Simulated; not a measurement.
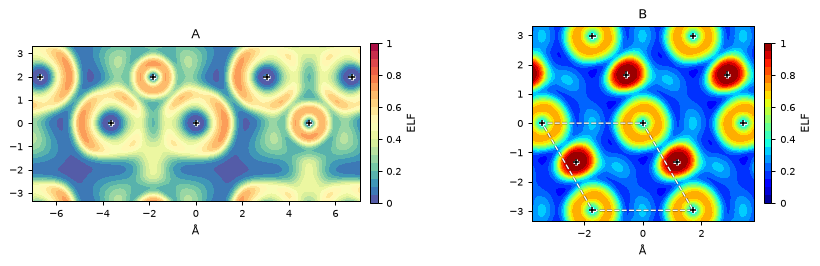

The ELF of 2 systems, each on a plane through atoms (crosses mark nuclei in the plane).

Method: DFT PBEsol+D3(BJ), scalar-relativistic, plane waves, PAW.

System 1: Te6Mo3H (distorted or defective cell), the (001) plane of the calculation cell. Not relaxed (largest force 1.6 eV/Å); computed pressure about 3 GPa in this cell; computed without spin polarisation; PAW files of the earlier set (soft_1).

```
Te Mo H
1.0
     3.43343    0.00000    0.00000
    -1.71672    2.97344    0.00000
     0.00000    0.00000   20.77043
Te Mo H
6 3 1
Direct
  0.00000 0.00000 0.91258
  0.33333 0.66667 0.59178
  0.33333 0.66667 0.23331
  0.33333 0.66667 0.76669
  0.33333 0.66667 0.40822
  0.00000 0.00000 0.08742
  0.00000 0.00000 0.67915
  0.00000 0.00000 0.32085
  0.33333 0.66667 0.00000
  0.44769 0.22385 0.00234
```

System 2: Te2W, the (110) plane of the conventional cell. Space group P6₃/mmc; a cell that goes back to a database of computed crystals (as listed there, or changed since), not necessarily the ambient phase; PAW files of the earlier set (soft_1).

Match each panel to its system.

Answer. Panel A is system 2, Te2W: the plane holds Te and W. Te–W (2.70 Å): the ELF is about 0.55 at the midpoint. Panel B is system 1, Te6Mo3H: the plane holds Mo and H. Mo–H (1.75 Å): the ELF climbs to about 1 towards the hydrogen.

Wall times: PBEsol+D3(BJ) single point (10 atoms), 12 s on 4 threads of AMD EPYC 9R45 (Zen 5); PBEsol+D3(BJ) cell relaxation (6 atoms), 34 s on 4 threads of Intel Xeon Platinum 8488C (Sapphire Rapids). Launch command: `dft run input.yaml --threads 4 --pin off --max-ram 8192MiB --backend cpu --events-out ev --progress --plain --runs-dir out`. Each time covers all that its run computed. The hosts were shared, so the times are rough. The program was a development build.
